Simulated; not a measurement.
A series of calculations on SnPd

## 1. Relaxation

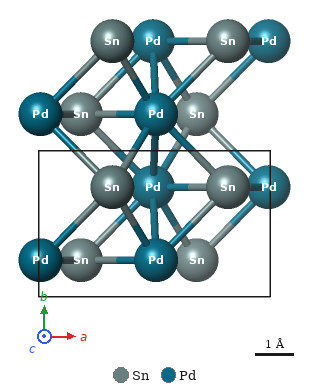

This is the input geometry for a relaxation of a crystal of SnPd (set up in Pnma). A ball-and-stick model of the cell of the calculation, repeated 1 × 2 × 1 with one cell outlined, seen along the c axis.

Case: the database's cell, atoms relaxed.

Level of theory: DFT PBEsol, scalar-relativistic, plane waves, PAW.

Input file:
```yaml
crystal:
  lattice:
    - [6.13, 0.0, 0.0]
    - [0.0, 3.87, 0.0]
    - [0.0, 0.0, 6.32]
  atoms:
    - { symbol: Sn, position: [0.818, 0.75, 0.59] }
    - { symbol: Sn, position: [0.182, 0.25, 0.41] }
    - { symbol: Sn, position: [0.682, 0.25, 0.09] }
    - { symbol: Sn, position: [0.318, 0.75, 0.91] }
    - { symbol: Pd, position: [0.993, 0.75, 0.182] }
    - { symbol: Pd, position: [0.007, 0.25, 0.818] }
    - { symbol: Pd, position: [0.507, 0.25, 0.682] }
    - { symbol: Pd, position: [0.493, 0.75, 0.318] }
basis:
  ecutwfc: 420
kpoints:
  mp_grid: { grid: [6, 10, 6] }
hamiltonian:
  xc: pbesol
scf:
  occupations: { method: gaussian, width: 0.1 }
output:
  forces: true
  stress: true
  eigenvalues: true
relax:
  adjacent_minimum: "off"
  f_tol: 0.01
  max_steps: 40
```

Launched with:
```bash
dft run input.yaml --threads 2 --pin off --max-ram 5120MiB --backend cpu --events-out ev --progress --plain --runs-dir out
```

**Predict the outcome.**

The largest moves, 0.045 Å, are those of Sn1, Sn2, Sn3 and Sn4. Sn4 goes along [−2 0 −1]. By element the largest moves are Sn 0.045 Å, Pd 0.036 Å. The cell stays as it was. Some distances before and after: Sn1–Pd7 2.778 → 2.731 Å, Pd5–Pd6 3.007 → 3.042 Å, Sn1–Pd8 2.631 → 2.650 Å, Sn1–Pd6 2.676 → 2.685 Å. The space group stays Pnma (No. 62). After 2 accepted moves (3 points after the start) the energy has fallen by 4.8 meV per atom. Largest force component: 0.26 eV/Å at the start, 0.0083 eV/Å at the end. 1 step only repeated the SCF at the same geometry. Cost: 3.6 min on 2 threads of Intel(R) Xeon(R) Processor @ 2.50GHz (Skylake/Cascade Lake) (shared host), peak memory 1 GiB.

History of the run:

| step | E − E(0), meV/atom | largest force component, eV/Å | note |
| --- | --- | --- | --- |
| 0 | 0.00 | 0.2566 |  |
| 1 | -2.33 | 0.2453 |  |
| 2 | -4.81 | 0.0083 |  |
| 3 | -4.81 | 0.0083 | same geometry, SCF repeated |

## 2. Relaxation

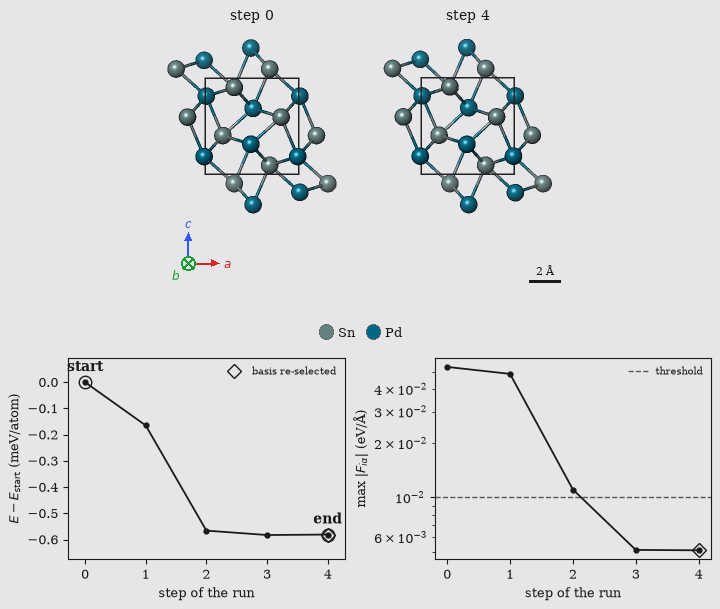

First and last geometry of a relaxation of solid SnPd (set up in Pnma), with the history of the run. A ball-and-stick model of the cell of the calculation, seen along the b axis.

Case: volume × 1.03, shape and atoms relaxed.

Level of theory: DFT PBEsol, scalar-relativistic, plane waves, PAW.

The input:
```yaml
crystal:
  lattice:
    - [6.1880193365, 0.0, 0.0]
    - [0.0, 3.9693720363, 0.0]
    - [0.0, 0.0, 6.3606817732]
  atoms:
    - { symbol: Sn, position: [0.8110615207, 0.75, 0.5958446158] }
    - { symbol: Sn, position: [0.1889384793, 0.25, 0.4041553842] }
    - { symbol: Sn, position: [0.6889384793, 0.25, 0.0958446158] }
    - { symbol: Sn, position: [0.3110615207, 0.75, 0.9041553842] }
    - { symbol: Pd, position: [0.9882643982, 0.75, 0.1859434239] }
    - { symbol: Pd, position: [0.0117356018, 0.25, 0.8140565761] }
    - { symbol: Pd, position: [0.5117356018, 0.25, 0.6859434239] }
    - { symbol: Pd, position: [0.4882643982, 0.75, 0.3140565761] }
basis:
  ecutwfc: 420
kpoints:
  mp_grid: { grid: [6, 10, 6] }
hamiltonian:
  xc: pbesol
scf:
  occupations: { method: gaussian, width: 0.1 }
output:
  forces: true
  stress: true
  eigenvalues: true
relax:
  adjacent_minimum: "off"
  f_tol: 0.01
  max_steps: 30
  cell: { stress_tol: 0.1, fix: [volume] }
```

Command:
```bash
dft run input.yaml --threads 2 --pin off --max-ram 5120MiB --backend cpu --events-out ev --progress --plain --runs-dir out
```

Question: What do the curves and the structures tell?

Answer: It converged. Over 3 accepted moves (4 points after the start) the energy falls by 0.6 meV per atom. Largest force component: 0.053 eV/Å at the start, 0.0051 eV/Å at the end. Pressure: −3.45 GPa at the start and −3.14 GPa at the end. At 1 point the geometry stayed and the basis and grid were re-selected for the new cell (energy shift of less than 0.05 meV per atom at most each time). The largest moves relative to the cell, 0.021 Å, are those of Pd5, Pd6, Pd7 and Pd8. Pd5 goes along [1 0 2]. Largest moves by element: Pd 0.021 Å, Sn 0.018 Å. The drawn cell changes at constant volume: a 6.188 → 6.162 Å (−0.4 %), b 3.969 → 3.962 Å (−0.2 %), c 6.361 → 6.398 Å (+0.6 %). Near-neighbour distances that change, for instance: Sn1–Pd8 2.684 → 2.673 Å, Sn1–Pd7 2.775 → 2.769 Å. The space group stays Pnma (No. 62). The run took 5.8 min on 2 threads of Intel(R) Xeon(R) Processor @ 2.50GHz (Skylake/Cascade Lake), with other jobs on the host, peak memory 1.1 GiB.

## 3. A change

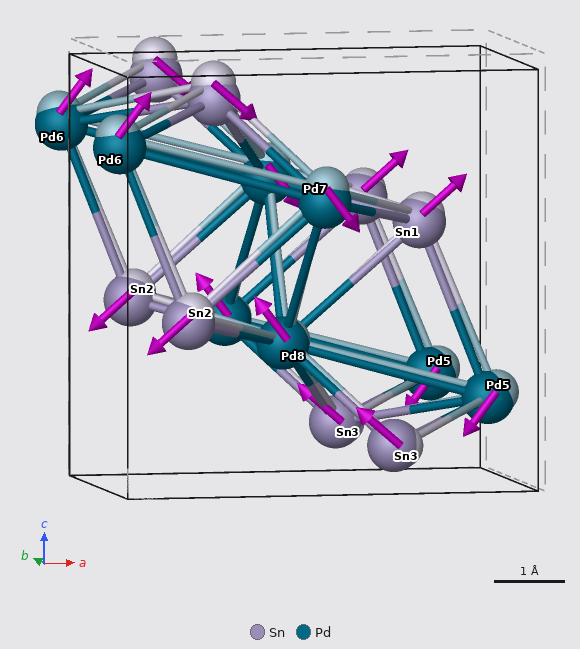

A crystal of SnPd (set up in Pnma), drawn pale, and a changed version of it, drawn solid. The purple arrows show how the atoms are displaced (without the part that the change of the cell carries along), magnified 20 times. The picture is a ball-and-stick view of the cell of the calculation, repeated 1 × 2 × 1 with one cell outlined, seen from a free direction.

Method: DFT PBEsol, scalar-relativistic, plane waves, PAW. (plane-wave cutoff 420 eV; k-point mesh 6 × 10 × 6; occupations gaussian; smearing width 0.1 eV; no spin polarisation)

Q: What was done to the structure, and with what result?

A: The volume is changed by −6.0 %. The cell's shape and the atoms are relaxed at that volume. The drawn cell changes as follows: a 6.127 → 6.027 Å (−1.6 %), b 3.930 → 3.896 Å (−0.9 %), c 6.298 → 6.072 Å (−3.6 %); the volume changes by −6.0 %. The largest moves relative to the cell, 0.044 Å, are those of Sn atoms. Largest moves by element: Sn 0.044 Å, Pd 0.040 Å. Among the bonded contacts that change: Pd–Pd 3.061 → 2.940 Å, Pd–Sn 2.801 → 2.742 Å, Pd–Sn 2.695 → 2.646 Å, Pd–Sn 2.747 → 2.705 Å. The space group stays Pnma (No. 62). It costs 27.9 meV per atom. Pressure: 0.0 GPa before, 8.3 GPa after.
